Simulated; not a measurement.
Single-point calculation, with input and output: ZnS

- system: ZnS (P6₃mc, 4 atoms in the cell)
- method: DFT PBEsol, scalar-relativistic, plane waves, PAW, no spin polarisation

The structure derives from an entry of the Crystallography Open Database. Figures and captions count atoms from 1; the log counts them from 0 in places.

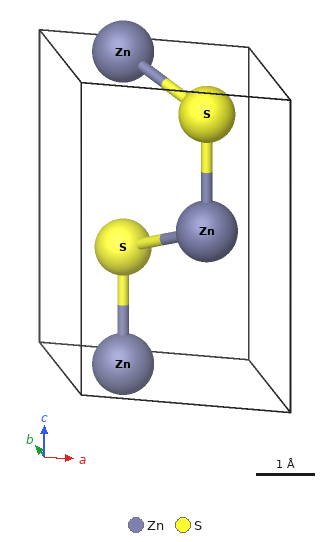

Fig. 1: The structure (ball-and-stick view of the cell of the calculation, seen slightly off an axis).

Key numbers

```json
{"quantity": "outcome", "value": "converged"}
{"quantity": "space group (tolerance 0.01 Å)", "value": "P6₃mc (186)"}
{"quantity": "electrons treated", "value": "36"}
{"quantity": "free energy", "value": "−8334.2368 eV"}
{"quantity": "Fermi energy", "value": "8.358 eV"}
{"quantity": "gap on the k-point mesh", "value": "2.15 eV"}
{"quantity": "pressure", "value": "10.84 GPa"}
{"quantity": "largest force (length of the vector)", "value": "1.921 eV/Å"}
{"quantity": "hardware", "value": "1 thread of Arm Neoverse N1, 98 GiB of memory available, shared host"}
{"quantity": "wall time", "value": "25 s"}
{"quantity": "peak memory", "value": "0.36 GiB"}
```

The input
```yaml
crystal:
  lattice:
    - [3.8295871208, 0.0, 0.0]
    - [-1.9147935604, 3.3165197327, 0.0]
    - [0.0, 0.0, 5.5693685498]
  atoms:
    - { symbol: Zn, position: [0.3333333333, 0.6666666667, 0.0054424479] }
    - { symbol: Zn, position: [0.6666666667, 0.3333333333, 0.5054424479] }
    - { symbol: S, position: [0.3333333333, 0.6666666667, 0.3795575521] }
    - { symbol: S, position: [0.6666666667, 0.3333333333, 0.8795575521] }
basis:
  ecutwfc: 520.0
kpoints:
  mp_grid: { grid: [9, 9, 6] }
hamiltonian:
  xc: pbesol
  pseudopotentials: { kind: paw }
scf:
  occupations: { method: gaussian, width: 0.05 }
output:
  forces: true
  stress: true
  eigenvalues: true
  write_density: true
  write_potential: true
  elf: true
  volumetric_format: npy
```

Command:
```bash
dft run input.yaml --threads 1 --pin off --max-ram 2048MiB --backend cpu --events-out ev --progress --plain --runs-dir out
```

What the program printed
```
Engine: dft, aarch64-unknown-linux-gnu
Pseudopotentials: kind: paw
Pseudopotential: Zn, paw, valence charge 12, recommended cutoff 420 eV (normal), Zn.paw
Pseudopotential: S, paw, valence charge 6, recommended cutoff 420 eV (normal), S.paw
Functional definition: PBEsol
  exchange = pbesol_x
  correlation = pbesol_c
Crystal: 4 atoms, lattice volume = 70.736 Å³
Basis set: ecut = 520 eV, 1899 PW (Γ), exchange–correlation on 60×60×90 points (8 copies of the dense FFT grid, shifted against one another)
Bands: 22, of which v1, the nominal top of the filled ones, is band 18 counted from 1 (17 counted from 0)
Symmetry: 12 space group operations
Space group: P63mc (ITA 186), of the structure as read, at distance tolerance 4.1e-5 Å
k-points: 48 of 486 (time reversal used)
Non-local potential: Zn, projectors of the file, l = 0: 2, l = 1: 2, l = 2: 3, l = 3: 1
Non-local potential: S, projectors of the file, l = 0: 2, l = 1: 2, l = 2: 2
PAW form: soft (Blöchl's): semilocal exchange-correlation on the pseudo side does not see the compensation charge
PAW frozen core: Zn, regenerated for the run's functional, and the local potential with it (the file was generated under x = pbe(κ = 0.804, μ = 0.2195149727645171), c = pbe(β = 0.06672455060314922))
PAW frozen core: S, regenerated for the run's functional, and the local potential with it (the file was generated under x = pbe(κ = 0.804, μ = 0.2195149727645171), c = pbe(β = 0.06672455060314922))
PAW one-centre angular grid: Zn, 590 points (default); XC on 64 Gauss nodes
PAW one-centre angular grid: S, 110 points (default); XC on 64 Gauss nodes
Initial density: superposition of atomic densities (neutral atoms: chi_scale 0, normalization atom), corrected by the library's trained network
Initial wavefunctions: pseudopotential atomic-orbital guess
Functional: x = pbesol(κ = 0.804, μ = 0.12345679012345678), c = pbesol(β = 0.046)
SCF iter   1: F=—  HF=-8334.244476 eV  |F-HF|=—  |Δ(HF+E_count)|=         —  Δρ=5.34e-3  dr2=2.05e-2  ethr=1.77e-3  ⟨swp⟩=6.4  Hψ=5341  notcnv=0
preconditioner: auto → Resta (q_TF=auto, 2.438 Å⁻¹)  ε∞=6.8  [insulator: Δε(μ)=2.083 eV  Ē_g=11.011 eV  σ=0.050 eV  W_gap=1.00  n_scr=22 (ndim 8)  ℏωp=26.5 eV  f_vac=0.034  D(μ)=0.00/eV (n_scr^D=0)  ε∞_Penn≈6.8]
SCF iter   2: F=—  HF=-8334.238140 eV  |F-HF|=—  |Δ(HF+E_count)|=   6.34e-3  Δρ=2.06e-3  dr2=4.90e-3  ethr=5.70e-5  ⟨swp⟩=2.0  Hψ=2392  notcnv=0
SCF iter   3: F=—  HF=-8334.237102 eV  |F-HF|=—  |Δ(HF+E_count)|=   1.04e-3  Δρ=1.45e-3  dr2=1.15e-3  ethr=1.36e-5  ⟨swp⟩=2.0  Hψ=1969  notcnv=0
SCF iter   4: F=—  HF=-8334.236723 eV  |F-HF|=—  |Δ(HF+E_count)|=   3.80e-4  Δρ=3.62e-4  dr2=8.57e-5  ethr=3.21e-6  ⟨swp⟩=2.0  Hψ=1822  notcnv=0
SCF iter   5: F=—  HF=-8334.236770 eV  |F-HF|=—  |Δ(HF+E_count)|=   4.75e-5  Δρ=8.93e-5  dr2=9.04e-6  ethr=2.38e-7  ⟨swp⟩=2.8  Hψ=1914  notcnv=0
SCF iter   6: F=—  HF=-8334.236773 eV  |F-HF|=—  |Δ(HF+E_count)|=   3.16e-6  Δρ=3.99e-5  dr2=1.03e-6  ethr=2.51e-8  ⟨swp⟩=2.0  Hψ=1920  notcnv=0
SCF iter   7: F=-8334.236774 eV  HF=-8334.236774 eV  |F-HF|=3.98e-8  |Δ(HF+E_count)|=   8.10e-7  Δρ=6.42e-6  dr2=4.08e-8  ethr=2.78e-10  ⟨swp⟩=6.6  Hψ=7536  notcnv=0
SCF 1 converged in 7 iterations: F = -8334.236774 eV  dr2 = 4.08e-8
  greatest PAW one-centre occupation: 0.982 electrons in one spin orbital (limit 2), on the Zn atom at site 0 (counted from 0), in its partial waves of l = 2
```

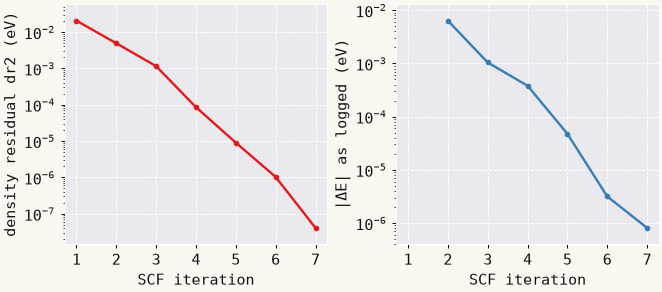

Fig. 2: Convergence of the self-consistent field: density residual dr2 and size of the energy change against the SCF iteration. The residual falls at every step.

```
SCF converged after 7 iterations
Free energy (F): -8334.236774 eV
Harris-Foulkes:  -8334.236774 eV  (|F-HF|=3.98e-8)
Internal energy: -8334.236774 eV  (E = F + TS)
E sigma→0 (E₀):  -8334.236774 eV
Fermi energy:    8.358412 eV
--- Per-component energies (eV) ---
  E_band       = 43.571658
  E_kinetic    = 483.276710
  E_local      = -3968.888362  (includes V_loc(G=0)·N_el)
  E_nonlocal   = 1287.422978
  E_hartree    = 1662.785570
  E_xc         = -467.478545
  E_vxc        = -284.817036  (∫ρ·V_xc dr)
  E_paw        = -4748.487921  (= ΣΔE_a)
  E_vpaw       = -798.997371  (= ΣTr[D̂ρ^β])
  E_aug_tail   = 0.000029  (compensation charges beyond the density's cutoff)
  E_ewald      = -2584.585841
  E_core_change = 1.718608  (= ΣΔE_core)
  E_smearing   = -0.000000  (= −TS)
  E_closure    = -0.000000  (closes the sum)
  Σ components = -8334.236774   (vs F -8334.236774, Δ=0.00e0)
--- Forces (eV/Å), atoms counted from 1 ---
  atom   1  Zn    -0.00000000     0.00000000    -1.92079569
  atom   2  Zn     0.00000000    -0.00000000    -1.92079569
  atom   3  S      0.00000000     0.00000000     1.92081246
  atom   4  S      0.00000000    -0.00000000     1.92081246
  max |Σ_I F_I| component: 3.35e-5 eV/Å
--- Stress (GPa, compression-positive) ---
        1.079618       0.000000       0.000000
        0.000000       1.079618       0.000000
        0.000000       0.000000      30.354905
  P = ⅓ Tr σ = 10.8380 GPa (108.380 kbar)
--- Band table (eV; the first three rows and the last of 48) ---
  k-point 0: bands = ["-6.8498", "-5.3519", "0.2020", "0.3510", "0.3510", "0.5102", "0.5102", "0.8306", "0.8306", "0.9550", "0.9550", "0.9974", "1.3024", "5.5855", "5.5855", "7.0990", "7.0990", "7.2851", "9.4318", "9.7343", "12.7712", "12.7712"]
  k-point 1: bands = ["-6.7667", "-5.4744", "0.1781", "0.3536", "0.3536", "0.4900", "0.4900", "0.5122", "0.8458", "0.8458", "0.9548", "0.9548", "2.0897", "5.6777", "5.6777", "6.7331", "6.9873", "6.9873", "9.5544", "10.2066", "12.7815", "12.7815"]
  k-point 2: bands = ["-6.5295", "-5.7891", "0.1261", "0.1984", "0.3663", "0.3663", "0.4436", "0.4436", "0.8823", "0.8823", "0.9465", "0.9465", "3.2242", "5.6610", "5.9353", "5.9353", "6.6898", "6.6898", "9.9212", "10.7234", "12.9075", "12.9075"]
  k-point 47: bands = ["-5.4303", "-5.4303", "0.2038", "0.2038", "0.5069", "0.5069", "0.6249", "0.6249", "0.8885", "0.8885", "1.3101", "1.3101", "1.9395", "1.9395", "3.6878", "3.6878", "6.0804", "6.0804", "12.4135", "12.4135", "13.7743", "13.7743"]
```

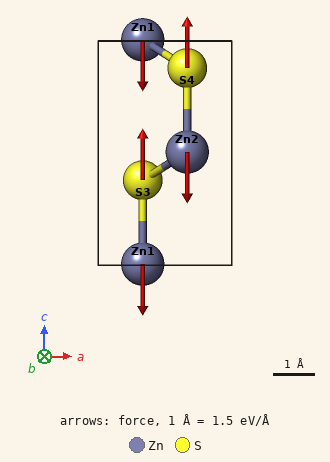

Fig. 3: Forces on the atoms as red arrows (ball-and-stick view of the cell of the calculation, along the b axis; atoms are numbered from 1 in the order of the input). The largest act on S3, S4 (1.92 eV/Å); Zn1, Zn2 (1.92 eV/Å). The geometry is not a stationary point of this energy.

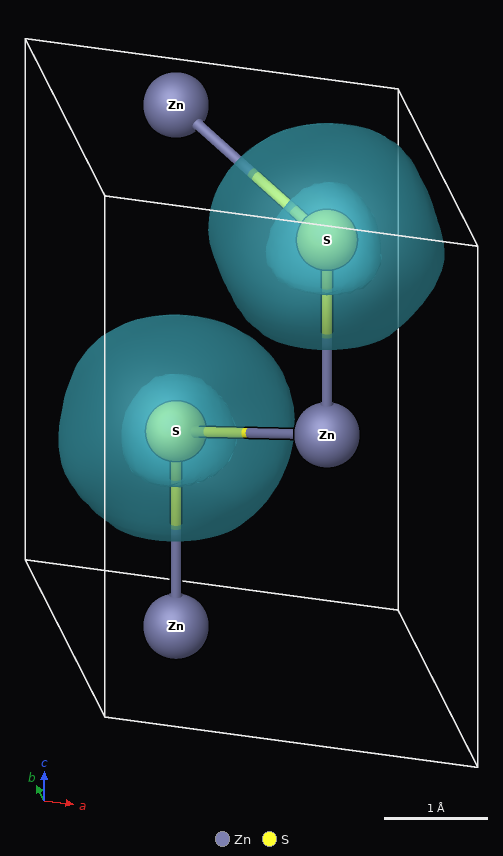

Fig. 4: Isosurface of the electron localisation function at 0.7 (cyan), seen at an oblique angle. Core shells and regions of very low density are left out. Sticks mark near contacts. The outline is the cell set on symmetry axes. Along the contacts the grid gives the following. Zn–S (2.08 Å): the ELF is about 0.60 at the midpoint. Zn–S (2.32 Å): the ELF is about 0.55 at the midpoint. The fields are those of the smooth PAW valence density.

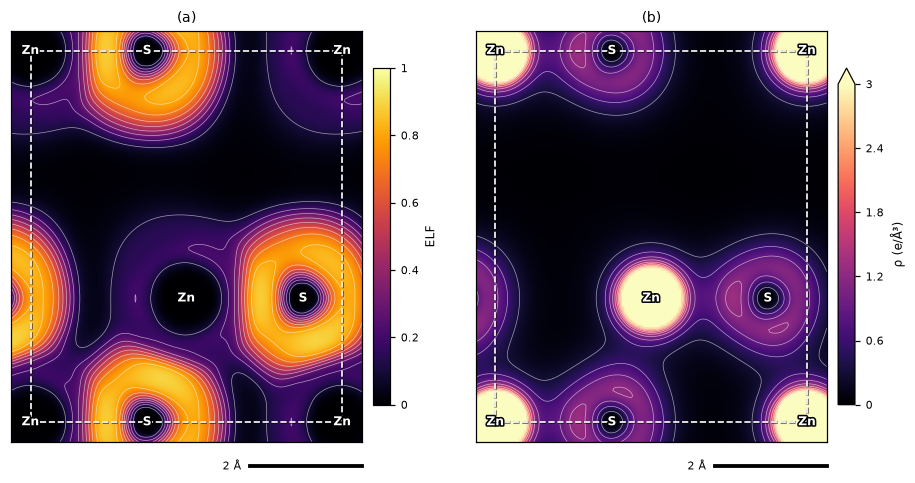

Fig. 5: (a) electron localisation function; (b) valence pseudo-density on the (110) plane of the conventional cell. Zn–S (2.08 Å): the density is about 0.83 e/Å³ at the midpoint; the ELF is about 0.60 at the midpoint. Zn–S (2.32 Å): ρ at the midpoint is about 0.53 e/Å³; the ELF is about 0.55 at the midpoint. Away from the nuclei the density in this plane falls to 0.01 e/Å³ at its lowest.
